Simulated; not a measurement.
# BaTiO3: a changed input and its effect

System: BaTiO3 (R3m, 5 atoms in the cell).
Method of the first run: DFT PBE, scalar-relativistic, plane waves, PAW, no spin polarisation.

The structure derives from an entry of the Crystallography Open Database. Text and figures count atoms from 1; the logs count them from 0 in places.

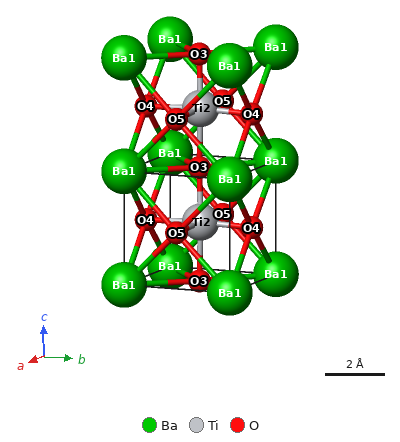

Fig. 1: The input geometry (ball-and-stick view of the cell of the calculation, repeated 1 × 1 × 2, seen slightly off an axis; atoms are numbered from 1 in the order of the input). An atom can appear more than once, as a periodic image.

### The input, the first run
```yaml
crystal:
  lattice:
    - [2.7794226303, 1.6047004038, 2.2752388767]
    - [-2.7794226303, 1.6047004038, 2.2752388767]
    - [0.0, -3.2094008076, 2.2752388767]
  atoms:
    - { symbol: Ba, position: [0.0006152132, 0.0006152132, 0.0006152132] }
    - { symbol: Ti, position: [0.5106377932, 0.5106377932, 0.5106377932] }
    - { symbol: O, position: [0.4907048505, 0.4907048505, 0.9860372926] }
    - { symbol: O, position: [0.4907048505, 0.9860372926, 0.4907048505] }
    - { symbol: O, position: [0.9860372926, 0.4907048505, 0.4907048505] }
basis:
  ecutwfc: 420
kpoints:
  mp_grid: { grid: [6, 6, 6] }
hamiltonian:
  xc: pbe
scf:
  occupations: { method: gaussian, width: 0.02 }
output:
  forces: true
  stress: true
  eigenvalues: true
relax:
  adjacent_minimum: "off"
  f_tol: 0.01
  max_steps: 30
  cell: { stress_tol: 0.1, fix: [volume] }
```

Launched with:
```bash
dft run input.yaml --threads 1 --pin off --max-ram 2560MiB --backend cpu --events-out ev --progress --plain --runs-dir out
```

Hardware: 1 thread of Arm Neoverse V1, 24 GiB of memory available, shared host.

### Output, shortened to warnings, some set-up lines, iterations and results (the first run)
```
Basis set: ecut = 420 eV, 1213 PW (Γ), exchange–correlation on 54×54×54 points (8 copies of the dense FFT grid, shifted against one another)
Symmetry: 6 space group operations
k-points: 32 of 216 (time reversal used)
Initial density: superposition of atomic densities (neutral atoms: chi_scale 0, normalization atom), corrected by the library's trained network
[...]
SCF iter   1: F=—  HF=-10159.415117 eV  |F-HF|=—  |Δ(HF+E_count)|=         —  Δρ=1.69e-3  dr2=1.05e-3  ethr=1.77e-3  ⟨swp⟩=6.6  Hψ=4072  notcnv=0
SCF iter   2: F=—  HF=-10159.415364 eV  |F-HF|=—  |Δ(HF+E_count)|=   2.47e-4  Δρ=8.59e-4  dr2=3.10e-4  ethr=2.62e-6  ⟨swp⟩=2.0  Hψ=1739  notcnv=0  defer=10
SCF iter   3: F=—  HF=-10159.415484 eV  |F-HF|=—  |Δ(HF+E_count)|=   1.21e-4  Δρ=1.28e-4  dr2=1.87e-5  ethr=7.76e-7  ⟨swp⟩=2.8  Hψ=1134  notcnv=0  defer=13
SCF iter   4: F=—  HF=-10159.414908 eV  |F-HF|=—  |Δ(HF+E_count)|=   5.76e-4  Δρ=6.17e-5  dr2=2.69e-6  ethr=4.69e-8  ⟨swp⟩=2.0  Hψ=1407  notcnv=0  defer=13
SCF iter   5: F=—  HF=-10159.414908 eV  |F-HF|=—  |Δ(HF+E_count)|=   3.93e-8  Δρ=2.37e-5  dr2=2.11e-7  ethr=6.72e-9  ⟨swp⟩=2.6  Hψ=1401  notcnv=0  defer=13
[... 55 lines ...]
SCF iter   5: F=—  HF=-10159.423757 eV  |F-HF|=—  |Δ(HF+E_count)|=  5.22e-10  Δρ=1.45e-6  dr2=7.47e-10  ethr=9.77e-12  ⟨swp⟩=1.6  Hψ=829  notcnv=0
SCF iter   6: F=—  HF=-10159.423757 eV  |F-HF|=—  |Δ(HF+E_count)|=  3.82e-11  Δρ=8.68e-7  dr2=2.54e-10  ethr=1.00e-12  ⟨swp⟩=4.3  Hψ=2708  notcnv=0
SCF iter   7: F=-10159.423757 eV  HF=-10159.423757 eV  |F-HF|=1.64e-11  |Δ(HF+E_count)|=  2.00e-11  Δρ=3.46e-7  dr2=4.02e-11  ethr=1.00e-12  ⟨swp⟩=3.9  Hψ=2329  notcnv=0
SCF 8 converged in 7 iterations: F = -10159.423757 eV  dr2 = 4.02e-11
relax step   8: F+E_penalty+E_count = -10159.42375705 eV  Δ(F+E_penalty+E_count) = +1.634e-5 eV  max|allowed force component| = 2.851e-4 eV/Å  Δτ_max = 0.0000 Å  P = +12.642 …
basis re-selected at this cell: Δ(F+E_penalty+E_count) = +1.634e-5 eV, ΔP = +0.001 GPa vs the last step (what re-selecting the basis moved, of the pressure what is left beyond the Pulay correction that the steps carried, after the strain that the cell walked since its last selection, with what the …
SCF converged after 7 iterations
Free energy (F): -10159.423757 eV
Harris-Foulkes:  -10159.423757 eV  (|F-HF|=1.64e-11)
Internal energy: -10159.423757 eV  (E = F + TS)
E sigma→0 (E₀):  -10159.423757 eV
Fermi energy:    12.066281 eV
--- Per-component energies (eV) ---
  E_band       = -109.035765
  E_kinetic    = 976.547051
  E_local      = -2034.721354  (includes V_loc(G=0)·N_el)
  E_nonlocal   = 204.010011
  E_hartree    = 801.859232
  E_xc         = -493.268450
  E_vxc        = -548.610039  (∫ρ·V_xc dr)
  E_paw        = -6745.396372  (= ΣΔE_a)
  E_vpaw       = -309.987228  (= ΣTr[D̂ρ^β])
  E_aug_tail   = 0.007407  (compensation charges beyond the density's cutoff)
  E_ewald      = -2868.461281
  E_smearing   = -0.000000  (= −TS)
  E_closure    = -0.000000  (closes the sum)
  Σ components = -10159.423757   (vs F -10159.423757, Δ=0.00e0)
--- Forces (eV/Å), atoms counted from 1 ---
  atom   1  Ba     0.00000000     0.00000000    -0.00028644
  atom   2  Ti     0.00000000    -0.00000000     0.00001713
  atom   3  O      0.00000000     0.00027171     0.00008746
  atom   4  O      0.00023531    -0.00013585     0.00008746
  atom   5  O     -0.00023531    -0.00013585     0.00008746
  max |Σ_I F_I| component: 6.93e-6 eV/Å
--- Stress (GPa, compression-positive) ---
       12.646492      -0.000000      -0.000000
       -0.000000      12.646492       0.000000
       -0.000000       0.000000      12.632028
  P = ⅓ Tr σ = 12.6417 GPa (126.417 kbar)
--- Relaxed structure (7 steps of the walk, 7 accepted, 1 SCFs on fresh bases) ---
  F+E_penalty+E_count = -10159.42375705 eV   max|allowed force component| = 2.851e-4 eV/Å   (the final SCF, on the basis selected at the relaxed cell)
  cell:  # Å, volume = 60.8873 Å³
    - [2.781156303773184, 1.6057013406418725, 2.2724031555759847]
    - [-2.781156303773184, 1.6057013406418725, 2.2724031555759847]
    - [-1.8182289152115679e-19, -3.211402681283745, 2.2724031555759847]
  atoms:
    - { symbol: Ba, position: [-0.001727699200332625, -0.001727699200332624, -0.0017276992003326245] }
[...]
```

The input of the second run differs as follows (lines with − go, lines with + come):
```diff
-  mp_grid: { grid: [6, 6, 6] }
+  mp_grid: { grid: [4, 4, 4] }
+  dispersion: d3bj
```

What does this change do to the results?

The total energies belong to different models, so their difference says nothing on which is more stable or more accurate. The gap on the mesh goes from 2.05 to 2.18 eV. The pressure goes from 12.64 to 9.40 GPa. The SCF takes 45 iterations over all geometry steps against 49. The irreducible k-points go from 32 to 13. On the same kind of shared host the second run took about 0.38 times as long.

### Output, shortened to warnings, some set-up lines, iterations and results (the second run)
```
Basis set: ecut = 420 eV, 1213 PW (Γ), exchange–correlation on 54×54×54 points (8 copies of the dense FFT grid, shifted against one another)
Symmetry: 6 space group operations
k-points: 13 of 64 (time reversal used)
Initial density: superposition of atomic densities (neutral atoms: chi_scale 0, normalization atom), corrected by the library's trained network
[...]
SCF iter   1: F=—  HF=-10160.806917 eV  |F-HF|=—  |Δ(HF+E_count)|=         —  Δρ=1.54e-3  dr2=8.42e-4  ethr=1.77e-3  ⟨swp⟩=7.2  Hψ=1679  notcnv=0
SCF iter   2: F=—  HF=-10160.807168 eV  |F-HF|=—  |Δ(HF+E_count)|=   2.51e-4  Δρ=7.77e-4  dr2=2.42e-4  ethr=2.11e-6  ⟨swp⟩=2.1  Hψ=673  notcnv=0  defer=4
SCF iter   3: F=—  HF=-10160.807303 eV  |F-HF|=—  |Δ(HF+E_count)|=   1.35e-4  Δρ=1.21e-4  dr2=1.70e-5  ethr=6.04e-7  ⟨swp⟩=2.9  Hψ=545  notcnv=0  defer=5
SCF iter   4: F=—  HF=-10160.806715 eV  |F-HF|=—  |Δ(HF+E_count)|=   5.87e-4  Δρ=5.91e-5  dr2=2.42e-6  ethr=4.25e-8  ⟨swp⟩=2.0  Hψ=572  notcnv=0  defer=5
SCF iter   5: F=—  HF=-10160.806715 eV  |F-HF|=—  |Δ(HF+E_count)|=   2.23e-8  Δρ=2.25e-5  dr2=1.90e-7  ethr=6.05e-9  ⟨swp⟩=2.2  Hψ=472  notcnv=0  defer=5
[... 49 lines ...]
SCF iter   5: F=—  HF=-10160.810985 eV  |F-HF|=—  |Δ(HF+E_count)|=  6.66e-10  Δρ=2.21e-6  dr2=1.73e-9  ethr=1.51e-11  ⟨swp⟩=1.3  Hψ=329  notcnv=0
SCF iter   6: F=—  HF=-10160.810985 eV  |F-HF|=—  |Δ(HF+E_count)|=  1.11e-10  Δρ=1.39e-6  dr2=6.74e-10  ethr=4.33e-12  ⟨swp⟩=1.2  Hψ=328  notcnv=0
SCF iter   7: F=-10160.810985 eV  HF=-10160.810985 eV  |F-HF|=4.73e-11  |Δ(HF+E_count)|=  5.46e-11  Δρ=5.49e-7  dr2=1.06e-10  ethr=1.00e-12  ⟨swp⟩=3.7  Hψ=1209  notcnv=0
SCF 7 converged in 7 iterations: F = -10160.810985 eV  dr2 = 1.06e-10
relax step   7: F+E_penalty+E_count = -10160.81098508 eV  Δ(F+E_penalty+E_count) = +4.347e-5 eV  max|allowed force component| = 7.283e-3 eV/Å  Δτ_max = 0.0000 Å  P = +9.402 …
basis re-selected at this cell: Δ(F+E_penalty+E_count) = +4.347e-5 eV, ΔP = +0.000 GPa vs the last step (what re-selecting the basis moved, of the pressure what is left beyond the Pulay correction that the steps carried, after the strain that the cell walked since its last selection, with what the …
SCF converged after 7 iterations
Free energy (F): -10160.810985 eV
Harris-Foulkes:  -10160.810985 eV  (|F-HF|=4.73e-11)
Internal energy: -10160.810985 eV  (E = F + TS)
E sigma→0 (E₀):  -10160.810985 eV
Fermi energy:    12.118786 eV
--- Per-component energies (eV) ---
  E_band       = -108.841039
  E_kinetic    = 976.917886
  E_local      = -2038.025742  (includes V_loc(G=0)·N_el)
  E_nonlocal   = 204.115508
  E_hartree    = 803.488566
  E_xc         = -493.321495
  E_vxc        = -548.679190  (∫ρ·V_xc dr)
  E_paw        = -6745.510560  (= ΣΔE_a)
  E_vpaw       = -310.153851  (= ΣTr[D̂ρ^β])
  E_aug_tail   = 0.007346  (compensation charges beyond the density's cutoff)
  E_ewald      = -2867.084837
  E_disp       = -1.397657  (pairwise vdW)
  E_smearing   = -0.000000  (= −TS)
  E_closure    = -0.000000  (closes the sum)
  Σ components = -10160.810985   (vs F -10160.810985, Δ=0.00e0)
--- Forces (eV/Å), atoms counted from 1 ---
  atom   1  Ba    -0.00000000    -0.00000000    -0.00281865
  atom   2  Ti    -0.00000000    -0.00000000    -0.00728577
  atom   3  O      0.00000000     0.00028422     0.00336428
  atom   4  O      0.00024614    -0.00014211     0.00336428
  atom   5  O     -0.00024614    -0.00014211     0.00336428
  max |Σ_I F_I| component: 1.16e-5 eV/Å
--- Stress (GPa, compression-positive) ---
        9.431640      -0.000000       0.000000
       -0.000000       9.431640       0.000000
        0.000000       0.000000       9.343709
  P = ⅓ Tr σ = 9.4023 GPa (94.023 kbar)
--- Relaxed structure (6 steps of the walk, 5 accepted, 1 SCFs on fresh bases) ---
  F+E_penalty+E_count = -10160.81098508 eV   max|allowed force component| = 7.283e-3 eV/Å   (the final SCF, on the basis selected at the relaxed cell)
  cell:  # Å, volume = 60.8873 Å³
    - [2.7802208267732813, 1.605161242744158, 2.273932630143573]
    - [-2.7802208267732813, 1.605161242744158, 2.273932630143573]
    - [-8.374080279276605e-20, -3.210322485488316, 2.273932630143573]
  atoms:
[...]
```

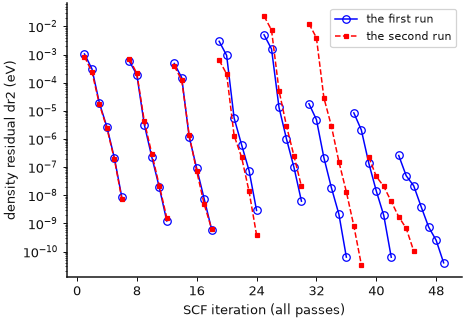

Fig. 2: Convergence of the two runs: density residual dr2 against the SCF iteration. A break in a curve parts two SCF passes. The first run takes 49 iterations in all, and the second run takes 45.

### The two runs side by side

```csv
quantity,the first run,the second run
outcome,converged,converged
free energy per atom (eV),−2031.8848,−2032.1622
gap on the mesh (eV),2.05,2.18
pressure (GPa),12.64,9.40
largest force (eV/Å),0.000,0.007
SCF iterations,49,45
irreducible k-points,32,13
wall time (shared host),50 s,19 s
```

For the first run: The cell is under a pressure of 12.6 GPa at this level, so it is not at its volume of zero pressure. For the second run: These settings are looser than, or depart from, a standard set-up, so the numbers are not reference values for this system. The mesh needn't hold the band edges, so the true gap of this method can differ.
